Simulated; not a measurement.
# Geometry relaxation, with input and output: AlNi (part 2 of 2)

AlNi (Cmmm, 2 atoms in the cell); DFT PBEsol, scalar-relativistic, plane waves, PAW, no spin polarisation; cutoff 420 eV, 16×16×14 k-mesh, Gaussian smearing of 0.1 eV. The structure derives from a Materials Project entry.

Geometry of the input (Å; fractional positions):
```
1.9387  -1.9532  0.0000
1.9387  1.9532  0.0000
0.0000  0.0000  3.0994
Al 0.0000  0.0000  0.0000
Ni 0.5000  0.5000  0.5000
```

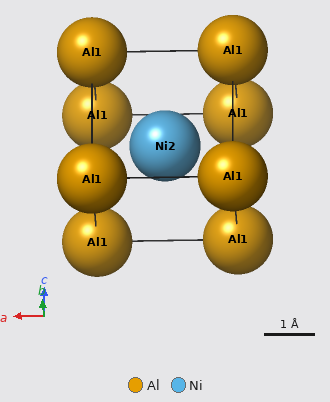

The geometry at step 4 of the log (spheres-only view of the cell of the calculation, seen at an oblique angle; atoms are numbered from 1 in the order of the input).

**Output, continued**
```
SCF iter   1: F=—  HF=-6330.865922 eV  |F-HF|=—  |Δ(HF+E_count)|=         —  Δρ=8.26e-5  dr2=5.04e-7  ethr=2.80e-9  ⟨swp⟩=2.9  Hψ=52131  notcnv=0
preconditioner: auto → none  [metal: Δε(μ)=0.015 eV  Ē_g=9.802 eV  σ=0.100 eV  W_gap=0.09  n_scr=6 (ndim 8)  ℏωp=27.6 eV  f_vac=0.000  D(μ)=0.73/eV (n_scr^D=6)]
SCF iter   2: F=—  HF=-6330.865919 eV  |F-HF|=—  |Δ(HF+E_count)|=   2.84e-6  Δρ=3.49e-5  dr2=6.42e-8  ethr=2.40e-9  ⟨swp⟩=2.2  Hψ=10669  notcnv=0
iter 3 did not close the SCF: its close was put off for the readings that it lacked (scf_convergence_deferred on its scf_iter line)
SCF iter   3: F=-6330.865919 eV  HF=-6330.865919 eV  |F-HF|=4.76e-9  |Δ(HF+E_count)|=   2.49e-8  Δρ=6.37e-6  dr2=3.73e-9  ethr=3.06e-10  ⟨swp⟩=1.4  Hψ=11018  notcnv=0
iter 4 did not close the SCF: its close was put off for the readings that it lacked (scf_convergence_deferred on its scf_iter line)
SCF iter   4: F=-6330.865919 eV  HF=-6330.865919 eV  |F-HF|=1.74e-10  |Δ(HF+E_count)|=   1.19e-9  Δρ=1.13e-6  dr2=2.48e-10  ethr=1.78e-11  ⟨swp⟩=2.5  Hψ=13421  notcnv=0
iter 5 did not close the SCF: its close was put off for the readings that it lacked (scf_convergence_deferred on its scf_iter line)
SCF iter   5: F=-6330.865919 eV  HF=-6330.865919 eV  |F-HF|=3.64e-12  |Δ(HF+E_count)|=  2.82e-11  Δρ=1.66e-7  dr2=5.32e-12  ethr=1.18e-12  ⟨swp⟩=1.1  Hψ=9099  notcnv=0
SCF iter   6: F=-6330.865919 eV  HF=-6330.865919 eV  |F-HF|=9.09e-13  |Δ(HF+E_count)|=  2.73e-12  Δρ=6.39e-8  dr2=1.15e-12  ethr=1.00e-12  ⟨swp⟩=4.0  Hψ=34394  notcnv=0
SCF 7 converged in 6 iterations: F = -6330.865919 eV  dr2 = 1.15e-12
relax step   7: F+E_penalty+E_count = -6330.86591943 eV  Δ(F+E_penalty+E_count) = -2.195e-6 eV  max|allowed force component| = 1.242e-29 eV/Å  Δτ_max = 0.0000 Å  P = -0.004 GPa  Ω = 23.448 Å³  energy of the carried Pulay correction = -3.363e-6 eV  (6 SCF iters, accepted)
iter 1 solved again at ethr=5.08e-9 eV; its pass at ethr=3.10e-3 eV (dr2=1.07e-6 eV) is discarded
SCF iter   1: F=—  HF=-6330.865925 eV  |F-HF|=—  |Δ(HF+E_count)|=         —  Δρ=4.78e-6  dr2=4.79e-9  ethr=5.08e-9  ⟨swp⟩=3.0  Hψ=66924  notcnv=0
SCF iter   2: F=—  HF=-6330.865922 eV  |F-HF|=—  |Δ(HF+E_count)|=   2.72e-6  Δρ=2.77e-6  dr2=1.67e-9  ethr=2.28e-11  ⟨swp⟩=2.0  Hψ=14770  notcnv=0
SCF iter   3: F=—  HF=-6330.865922 eV  |F-HF|=—  |Δ(HF+E_count)|=  1.31e-10  Δρ=1.63e-6  dr2=6.09e-10  ethr=7.96e-12  ⟨swp⟩=1.0  Hψ=8760  notcnv=0
SCF iter   4: F=—  HF=-6330.865922 eV  |F-HF|=—  |Δ(HF+E_count)|=  4.37e-11  Δρ=2.10e-6  dr2=9.11e-10  ethr=2.90e-12  ⟨swp⟩=2.0  Hψ=12427  notcnv=0
SCF iter   5: F=—  HF=-6330.865922 eV  |F-HF|=—  |Δ(HF+E_count)|=  6.18e-11  Δρ=1.36e-6  dr2=4.00e-10  ethr=2.90e-12  ⟨swp⟩=1.0  Hψ=8760  notcnv=0
SCF iter   6: F=—  HF=-6330.865922 eV  |F-HF|=—  |Δ(HF+E_count)|=  4.91e-11  Δρ=3.90e-7  dr2=3.41e-11  ethr=1.91e-12  ⟨swp⟩=1.0  Hψ=8766  notcnv=0
SCF iter   7: F=-6330.865922 eV  HF=-6330.865922 eV  |F-HF|=3.64e-12  |Δ(HF+E_count)|=  1.82e-12  Δρ=1.05e-7  dr2=2.42e-12  ethr=1.00e-12  ⟨swp⟩=4.1  Hψ=29565  notcnv=0
SCF 8 converged in 7 iterations: F = -6330.865922 eV  dr2 = 2.42e-12
relax step   8: F+E_penalty+E_count = -6330.86592235 eV  Δ(F+E_penalty+E_count) = -2.922e-6 eV  max|allowed force component| = 1.282e-29 eV/Å  Δτ_max = 0.0000 Å  P = -0.004 GPa  Ω = 23.448 Å³  stress off target by 5.28e-3 GPa  SCF on the basis re-selected at this cell (its energy is not comparable with the rows above)  (7 SCF iters)
```

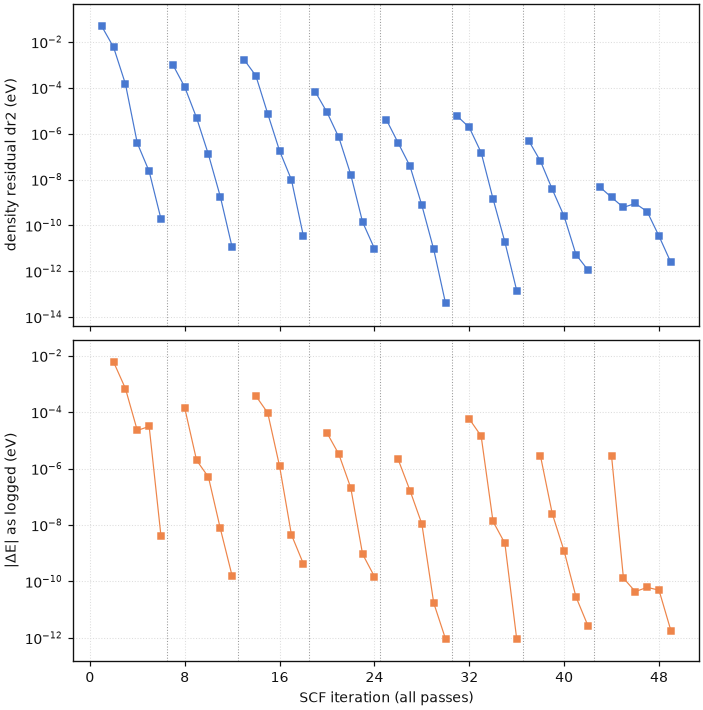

Convergence of the self-consistent field: density residual dr2 and size of the energy change against the SCF iteration. The dotted lines part the SCF passes of the relaxation: geometry steps, rejected trials and re-solves on a re-selected basis. The 8 passes take 6 to 7 iterations each, 49 in all.

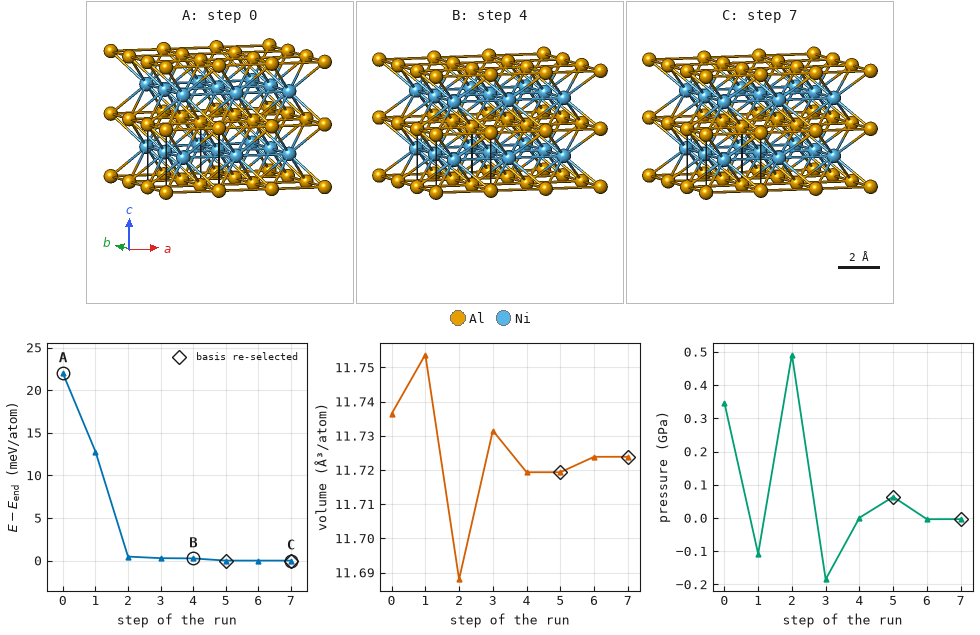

Frames of the relaxation (ball-and-stick view of the cell of the calculation, repeated 3 × 3 × 2, seen at an oblique angle) above the curves, on which the letters mark them (the first geometry is step 0 here and step 1 in the log).

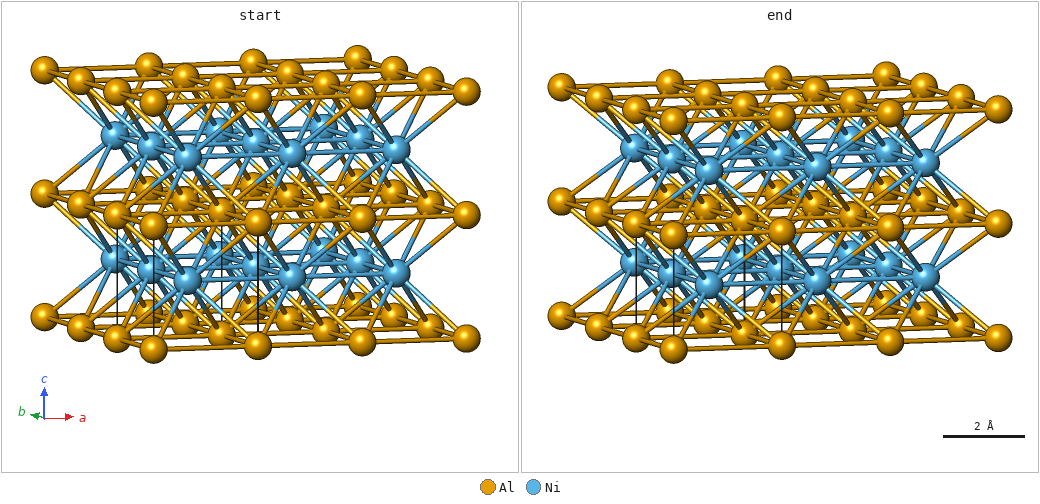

Before (left) and after (right) the relaxation, at one scale (ball-and-stick view of the cell of the calculation, repeated 3 × 3 × 2, seen at an oblique angle). The atoms keep their places relative to the cell (all moves are under 0.005 Å). The volume changes by −0.1 %, with a = b 2.752 → 2.859 Å (+3.9 %), c 3.099 → 2.869 Å (−7.4 %), γ 90.4° → 90.0°. Among the contacts that change: Al1–Al1 2.752 → 2.859 Å, Ni2–Ni2 2.752 → 2.859 Å, Al1–Ni2 2.493 → 2.479 Å. The space group (tolerance 0.01 Å) goes from Cmmm (No. 65) to P4/mmm (No. 123). The energy falls by 22.0 meV per atom in 5 geometry steps. All forces vanish by symmetry, so only the cell relaxes. Pressure: 0.35 GPa at the start and 0.00 GPa at the end. 1 further SCF at an unchanged geometry re-selected the plane-wave basis for the new cell. The energy change given includes the shifts at the re-selections in mid-walk, which come without any move. A last SCF at the same geometry on a re-selected plane-wave basis shifts the energy by next to nothing (0.0 meV per atom). (Atoms are counted from 1 in the order of the input.)

```
basis re-selected at this cell: Δ(F+E_penalty+E_count) = -2.922e-6 eV, ΔP = +0.000 GPa vs the last step (what re-selecting the basis moved, of the pressure what is left beyond the Pulay correction that the steps carried, after the strain that the cell walked since its last selection, with what the two solves' SCF thresholds leave and, on support functions, any second-order correction that the steps lacked; it is no measure of the basis error at this ecutwfc). This SCF's stress stands 5.28e-3 GPa from its target on what of the cell is left free (relax.cell.stress_tol is 5.00e-2 GPa) and its largest allowed force component is 1.28e-29 eV/Å (relax.f_tol is 5.00e-3 eV/Å): within both
SCF converged after 7 iterations
Free energy (F): -6330.865922 eV
Harris-Foulkes:  -6330.865922 eV  (|F-HF|=3.64e-12)
Internal energy: -6330.862294 eV  (E = F + TS)
E sigma→0 (E₀):  -6330.864108 eV
Entropy (-TS):   -0.003628 eV (-1.814 meV/atom)
Fermi energy:    14.179552 eV
--- Per-component energies (eV) ---
  E_band       = -331.548514
  E_kinetic    = 312.147467
  E_local      = -4418.960282  (includes V_loc(G=0)·N_el)
  E_nonlocal   = 648.695609
  E_hartree    = 1900.279170
  E_xc         = -125.914963
  E_vxc        = -141.151636  (∫ρ·V_xc dr)
  E_paw        = -2052.790533  (= ΣΔE_a)
  E_vpaw       = -532.838531  (= ΣTr[D̂ρ^β])
  E_aug_tail   = 0.000390  (compensation charges beyond the density's cutoff)
  E_ewald      = -2594.535580
  E_core_change = 0.216428  (= ΣΔE_core)
  E_smearing   = -0.003628  (= −TS)
  E_closure    = 0.000000  (closes the sum)
  Σ components = -6330.865922   (vs F -6330.865922, Δ=0.00e0)
--- Forces (eV/Å), atoms counted from 1 ---
  atom   1  Al    -0.00000000    -0.00000000     0.00000000
  atom   2  Ni     0.00000000    -0.00000000     0.00000000
  max |Σ_I F_I| component: 2.48e-29 eV/Å
--- Stress (GPa, compression-positive) ---
       -0.001325      -0.000000      -0.000000
       -0.000000      -0.004092       0.000000
       -0.000000       0.000000      -0.005283
  P = ⅓ Tr σ = -0.0036 GPa (-0.036 kbar)
--- Band table (eV; the first three rows and the last of 584) ---
  k-point 0: bands = ["-88.8517", "-49.4004", "-49.4004", "-49.3986", "2.8889", "10.8510", "10.8523", "12.6162", "12.6163", "12.6254", "19.6526", "19.7892", "19.7893", "22.3533", "22.3838"]
  k-point 1: bands = ["-88.8517", "-49.4003", "-49.4003", "-49.3998", "2.9837", "10.8432", "10.8749", "12.5744", "12.5744", "12.6299", "18.6853", "19.9145", "19.9145", "22.3865", "23.2371"]
  k-point 2: bands = ["-88.8514", "-49.4032", "-49.4000", "-49.4000", "3.2670", "10.7951", "10.9392", "12.4616", "12.4616", "12.6424", "17.0927", "20.2783", "20.2784", "22.3947", "24.5330"]
  k-point 583: bands = ["-88.8470", "-49.4215", "-49.4215", "-49.4185", "9.9844", "9.9864", "9.9864", "13.1930", "13.2003", "16.1156", "16.1224", "16.1225", "18.0707", "18.7453", "18.7454"]
--- Relaxed structure (6 steps of the walk, 6 accepted, 2 SCFs on fresh bases) ---
  F+E_penalty+E_count = -6330.86592235 eV   max|allowed force component| = 1.282e-29 eV/Å   (the final SCF, on the basis selected at the relaxed cell)
  cell:  # Å, volume = 23.4477 Å³
    - [2.0213280870965105, -2.0213497883164098, 1.370716057769662e-33]
    - [2.0213280870965105, 2.0213497883164098, 9.765755630984157e-34]
    - [1.876331738121202e-33, -3.1272195635353363e-34, 2.869408810917949]
  atoms:
    - { symbol: Al, position: [3.98380149938992e-35, 9.549553382996602e-35, 0.0] }
    - { symbol: Ni, position: [0.5, 0.5, 0.5000000000000001] }
```

**Trajectory as extended XYZ (Å, eV, eV/Å), 8 frames, from step=1 to step=8**
```
2
Lattice="1.9387 -1.9532 0.0000 1.9387 1.9532 0.0000 0.0000 0.0000 3.0994" Properties=species:S:1:pos:R:3:forces:R:3 step=1 energy=-6330.82197 pressure_GPa=0.35
Al    0.0000    0.0000    0.0000    0.0000   0.0000   0.0000
Ni    1.9387    0.0000    1.5497    0.0000   0.0000   0.0000
2
Lattice="1.9634 -1.9715 0.0000 1.9634 1.9715 0.0000 0.0000 0.0000 3.0365" Properties=species:S:1:pos:R:3:forces:R:3 step=2 energy=-6330.84032 pressure_GPa=-0.11
Al    0.0000    0.0000    0.0000    0.0000   0.0000   0.0000
Ni    1.9634    0.0000    1.5183    0.0000   0.0000   0.0000
2
Lattice="2.0140 -2.0114 0.0000 2.0140 2.0114 0.0000 0.0000 0.0000 2.8853" Properties=species:S:1:pos:R:3:forces:R:3 step=3 energy=-6330.86498 pressure_GPa=0.49
Al    0.0000    0.0000    0.0000    0.0000   0.0000   0.0000
Ni    2.0140    0.0000    1.4426    0.0000   0.0000   0.0000
2
Lattice="2.0227 -2.0228 0.0000 2.0227 2.0228 0.0000 0.0000 0.0000 2.8673" Properties=species:S:1:pos:R:3:forces:R:3 step=4 energy=-6330.86535 pressure_GPa=-0.18
Al    0.0000    0.0000    0.0000    0.0000   0.0000   0.0000
Ni    2.0227    0.0000    1.4336    0.0000   0.0000   0.0000
2
Lattice="2.0204 -2.0205 0.0000 2.0204 2.0205 0.0000 0.0000 0.0000 2.8708" Properties=species:S:1:pos:R:3:forces:R:3 step=5 energy=-6330.86540 pressure_GPa=0.00
Al    0.0000    0.0000    0.0000    0.0000   0.0000   0.0000
Ni    2.0204    0.0000    1.4354    0.0000   0.0000   0.0000
2
Lattice="2.0204 -2.0205 0.0000 2.0204 2.0205 0.0000 0.0000 0.0000 2.8708" Properties=species:S:1:pos:R:3:forces:R:3 step=6 energy=-6330.86592 pressure_GPa=0.06
Al    0.0000    0.0000    0.0000    0.0000   0.0000   0.0000
Ni    2.0204    0.0000    1.4354    0.0000   0.0000   0.0000
2
Lattice="2.0213 -2.0213 0.0000 2.0213 2.0213 0.0000 0.0000 0.0000 2.8694" Properties=species:S:1:pos:R:3:forces:R:3 step=7 energy=-6330.86592 pressure_GPa=-0.00
Al    0.0000    0.0000    0.0000    0.0000   0.0000   0.0000
Ni    2.0213    0.0000    1.4347    0.0000   0.0000   0.0000
2
Lattice="2.0213 -2.0213 0.0000 2.0213 2.0213 0.0000 0.0000 0.0000 2.8694" Properties=species:S:1:pos:R:3:forces:R:3 step=8 energy=-6330.86592 pressure_GPa=-0.00
Al    0.0000    0.0000    0.0000    0.0000   0.0000   0.0000
Ni    2.0213    0.0000    1.4347    0.0000   0.0000   0.0000
```

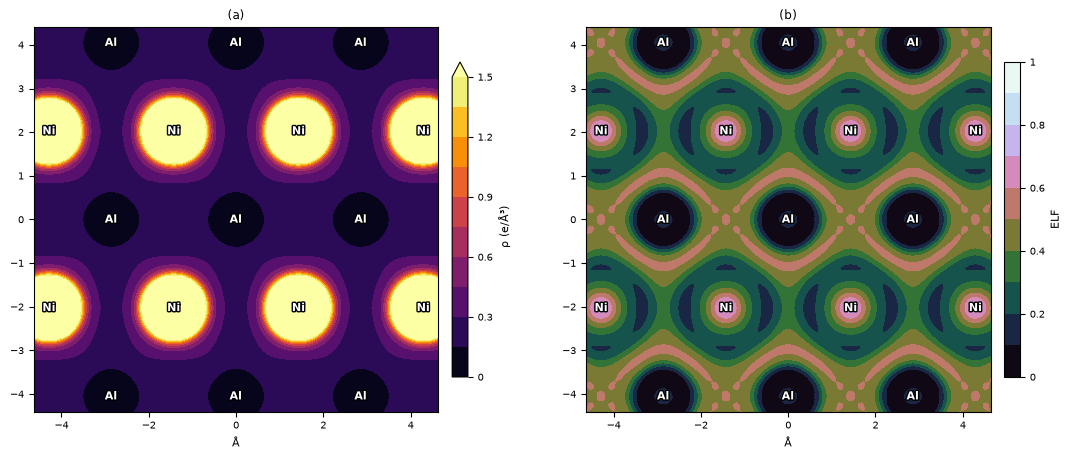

(a) valence charge density (pseudo); (b) electron localisation function on the (101̄) plane of the conventional cell. Atoms in the plane: Al and Ni. Al–Ni (2.48 Å): the density is about 0.31 e/Å³ at the midpoint; the ELF is about 0.40 at the midpoint, which marks nearly free electrons, as in a simple metal. Away from the nuclei the density in this plane falls to 0.22 e/Å³ at its lowest. The strong features right at Ni lie inside the PAW spheres (semicore, d or f shells) and say nothing about bonding. The plotted fields are those of the smooth pseudo-waves, so they aren't physical inside the PAW spheres.

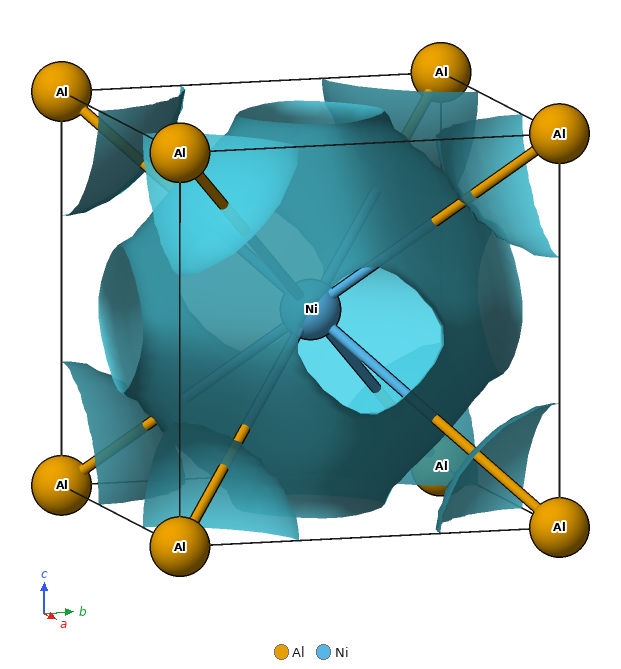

Isosurface of the electron localisation function at 0.4 (cyan), seen slightly off an axis. Core shells and regions of very low density are left out. Sticks mark near contacts. The outline is the cell set on symmetry axes. Values along some short contacts: Al–Ni (2.48 Å): the ELF is about 0.40 at the midpoint, which marks metallic bonding.

**Summary**

```csv
quantity,value
outcome,converged
space group (tolerance 0.01 Å),Cmmm (65) → P4/mmm (123)
electrons treated,21
free energy,−6330.8659 eV
Fermi energy,14.180 eV
gap on the k-point mesh,none (metallic)
pressure,0.00 GPa
final volume,23.45 Å³
largest force (length of the vector) at the end,under 0.001 eV/Å
final cell,"a = 2.859 Å, b = 2.859 Å, c = 2.869 Å, α = 90.00°, β = 90.00°, γ = 90.00°"
hardware,"2 threads of Arm Neoverse V2, 24 GiB of memory available, shared host"
wall time,42 s (CPU time 83 s)
peak memory,0.49 GiB
```

**Remarks**

The run has no spin polarisation, so a magnetic state may lie lower.
